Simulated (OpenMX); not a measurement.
## A series of single points on BaTiO₃

System: BaTiO₃ (R3m, 5 atoms in the cell).
Method: Kohn-Sham DFT of a periodic cell, LDA, OpenMX 2013 LDA set, no spin polarisation (OpenMX 3.8.5).

The 7 runs differ only in the geometry, by an even scaling of the cell at fixed fractional positions. The structure derives from an entry of the Crystallography Open Database.

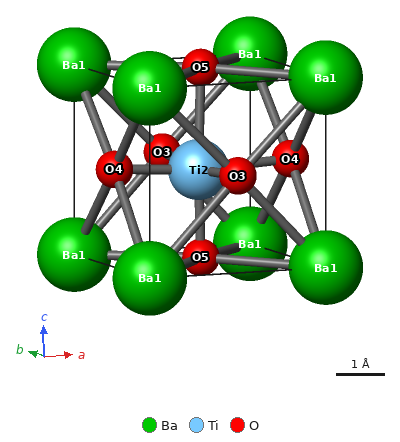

Figure 1. The structure of run 4 (ball-and-stick view of the cell of the calculation, seen slightly off an axis; atoms are numbered from 1 in the order of the input). An atom can appear more than once, as a periodic image.

### Input of run 4
```
System.CurrrentDirectory             ./
System.Name                          BaTiO3
DATA.PATH                            ./DFT_DATA13
level.of.stdout                      1
level.of.fileout                     0
Species.Number                       3
<Definition.of.Atomic.Species
  Ba  Ba10.0-s3p2d2          Ba_CA13
  Ti  Ti7.0-s3p2d2           Ti_CA13
  O   O6.0-s2p2d1            O_CA13
Definition.of.Atomic.Species>

Atoms.Number                         5
Atoms.SpeciesAndCoordinates.Unit     FRAC
<Atoms.SpeciesAndCoordinates
    1  Ba    0.0000000000    0.0000000000    0.0000000000   5.000  5.000
    2  Ti    0.4845000000    0.4845000000    0.4845000000   6.000  6.000
    3  O     0.5086000000    0.0175000000    0.5086000000   3.000  3.000
    4  O     0.0175000000    0.5086000000    0.5086000000   3.000  3.000
    5  O     0.5086000000    0.5086000000    0.0175000000   3.000  3.000
Atoms.SpeciesAndCoordinates>

Atoms.UnitVectors.Unit               Ang
<Atoms.UnitVectors
     2.8273666084    1.6323808724    2.3183934932
    -2.8273666084    1.6323808724    2.3183934932
     0.0000000000   -3.2647617449    2.3183934932
Atoms.UnitVectors>

scf.XcType                           LDA
scf.SpinPolarization                 off
scf.ElectronicTemperature            580.226
scf.energycutoff                     400.0
scf.maxIter                          100
scf.EigenvalueSolver                 band
scf.Kgrid                            7 7 7
scf.Mixing.Type                      rmm-diisk
scf.Init.Mixing.Weight               0.05
scf.Min.Mixing.Weight                0.001
scf.Max.Mixing.Weight                0.3
scf.Mixing.History                   25
scf.Mixing.StartPulay                8
scf.criterion                        1.0e-8
scf.stress.tensor                    on
MD.Type                              nomd
Band.dispersion                      on
Band.Nkpath                          9
<Band.kpath
   15   0.000000  0.000000  0.000000    0.500000  0.000000  0.000000  G L
   21   0.500000  0.000000  0.000000    0.500000  0.497171 -0.497171  L B1
    4   0.502829  0.500000  0.497171    0.500000  0.500000  0.500000  B Z
   26   0.500000  0.500000  0.500000    0.000000  0.000000  0.000000  Z G
   21   0.000000  0.000000  0.000000    0.498586  0.000000 -0.498586  G X
    4   0.501414  0.498586  0.000000    0.500000  0.500000  0.000000  Q F
   15   0.500000  0.500000  0.000000    0.501414  0.501414  0.497171  F P1
    4   0.501414  0.501414  0.497171    0.500000  0.500000  0.500000  P1 Z
   21   0.500000  0.000000  0.000000    0.502829  0.498586  0.498586  L P
Band.kpath>
```

Command:
```bash
openmx BaTiO3.dat -nt 1 > BaTiO3.std
```

Lattice vectors (Å) and fractional positions of run 4:
```
   2.827367    1.632381    2.318393
  -2.827367    1.632381    2.318393
   0.000000   -3.264762    2.318393
Ba  0.000000  0.000000  0.000000
Ti  0.484500  0.484500  0.484500
O   0.508600  0.017500  0.508600
O   0.017500  0.508600  0.508600
O   0.508600  0.508600  0.017500
```

Run 3 has the same physical settings and fractional positions; its lattice vectors (Å) are:
```
   2.808390    1.621425    2.302833
  -2.808390    1.621425    2.302833
   0.000000   -3.242850    2.302833
```

### Results, with one run withheld

| run | volume per atom (Å³) | free energy per atom, from the lowest run given (meV) | gap on the mesh (eV) |
| --- | --- | --- | --- |
| 1 | 12.070 | 9.80 | 2.29 |
| 2 | 12.327 | 0.00 | 2.24 |
| 3 | 12.583 | ? | ? |
| 4 | 12.840 | 0.42 | 2.13 |
| 5 | 13.097 | 9.19 | 2.07 |
| 6 | 13.354 | 22.84 | 2.02 |
| 7 | 13.611 | 40.79 | 1.97 |

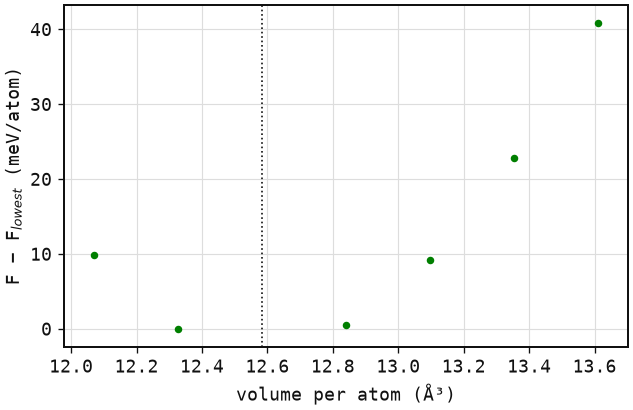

Figure 2. Free energy per atom of the runs given; the dotted line marks run 3.

Fit the runs given and predict run 3.

A cubic polynomial in V^(−2/3) (the Birch–Murnaghan form), fitted to the 6 runs given, misses them by at most 0.01 meV per atom. With x = V^(−2/3) − 0.18215 Å⁻², it reads F = 1.0055 − 2734.1 x + 4.7887e+05 x² + 1.0605e+06 x³ (meV per atom). At run 3 it gives −2.86 meV per atom, and the run itself gives −2.89. The fit has its minimum at 12.570 Å³ per atom, where V d²F/dV² gives 189 GPa. Cell shape and fractional positions are held, so this is the stiffness under even scaling; the relaxed bulk modulus wasn't computed. The gap on the mesh goes, without turning, from 2.29 eV in run 1 to 1.97 eV in run 7; run 3 has 2.18 eV. These are gaps of this functional on this mesh, which can miss the band edges; they aren't the measured gap.

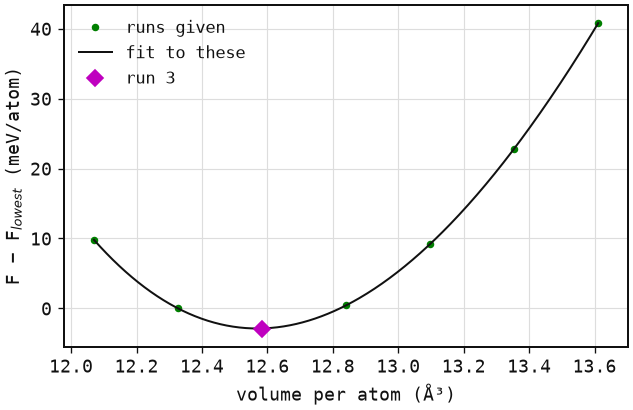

Figure 3. The fit and the withheld run.

### Some lines of the output (run 3)
```
[...]
  Cell_Volume =    424.584958369105 (Bohr^3)
        Total energy (Hartree) at MD = 1
   kloop=0
   kloop=1
   kloop=171
```

Notes: With a small basis of atomic orbitals these values can differ much from converged plane-wave results.

Wall-clock times with 5 atoms in the input: LDA single point (6 runs), 5 to 6.4 min each; LDA band structure, 6.5 min. They ran on one thread of Arm Neoverse V1. Each time covers all that its run computed. The hosts were shared with other jobs, which can slow a run.
